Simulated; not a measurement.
Consider TaN.

```
CELL_PARAMETERS angstrom
4.48085 0.00000 0.00000
0.00000 4.48085 0.00000
0.00000 0.00000 4.48085
ATOMIC_POSITIONS crystal
Ta 0.50000 0.00000 0.00000
Ta 0.00000 0.50000 0.00000
Ta 0.00000 0.00000 0.50000
Ta 0.50000 0.50000 0.50000
N 0.00000 0.00000 0.00000
N 0.50000 0.50000 0.00000
N 0.50000 0.00000 0.50000
N 0.00000 0.50000 0.50000
```

Space group Fm-3m; a cell that goes back to a database of computed crystals (as listed there, or changed since), not necessarily the ambient phase; computed pressure about −21 GPa in this cell.

Level of theory: Kohn-Sham DFT of a periodic cell, PBE0, built-in PAW.

Q: Predict the valence pseudo-density and electron localisation function between the atoms.

A: Ta–N (2.24 Å): ρ is about 0.49 e/Å³ halfway; the ELF peaks at about 0.80 in the valence shell of N, 0.7 Å from its nucleus, and is about 0.15 at the midpoint: no shared electron pair shows on this line.

Q: Metal or insulator at this level of theory?

A: It has no gap at the Fermi level in this calculation; for some compounds with open d or f shells that is a failure of the functional, or of the magnetic order tried, and not a property.

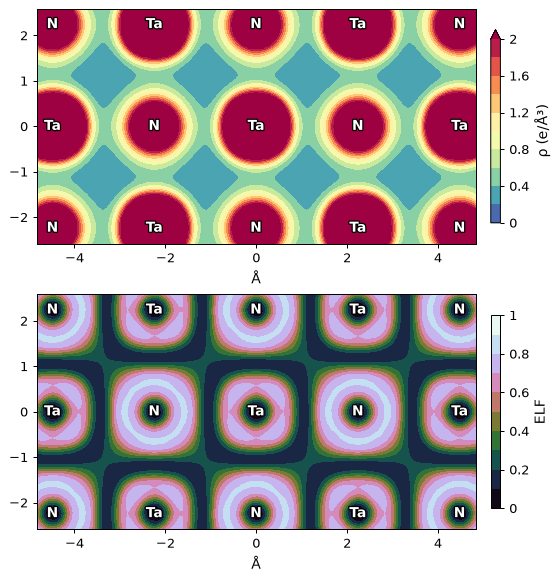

Computed valence pseudo-density and electron localisation function on the (010) plane of the conventional cell, in this order. 

The density is the valence pseudo-density of a PAW calculation; it isn't the true density close to the nuclei.

A run of the PBE0 single point behind this (2 atoms in its input) took 11 s on 2 threads of Arm Neoverse V1, with a peak memory of 0.74 GiB. Command: `dft run input.yaml --threads 2 --pin off --max-ram 5632MiB --backend cpu --events-out ev --progress --plain --runs-dir out`. The host was shared with other jobs. The program was a development build.
